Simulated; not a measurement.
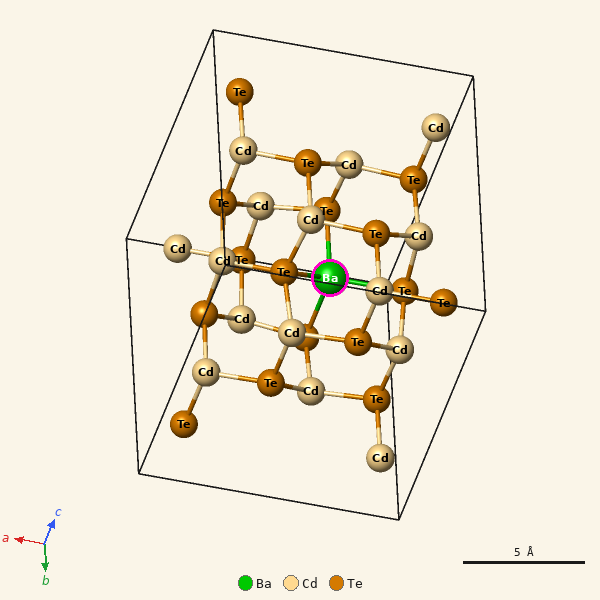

View from a general direction, drawn as a ball-and-stick model. The wireframe shows the supercell. The host is CdTe, in a cell of 32 sites, and the cell is neutral. A ring marks the defect's site.

### Which defect is modelled here, and what are its neighbours?

Barium on a cadmium site (a substitutional impurity). It is bonded to four Te in a tetrahedral arrangement at about 3.3 Å.

The atoms were relaxed in the host's cell with the program, DFT PBE, scalar-relativistic, plane waves, PAW.

Run time: the PBE relaxation behind this (32 atoms in its input) took 1.7 min on 8 threads of Arm Neoverse V2, with a peak memory of 3.8 GiB. The machine was shared, and the program was a development build.
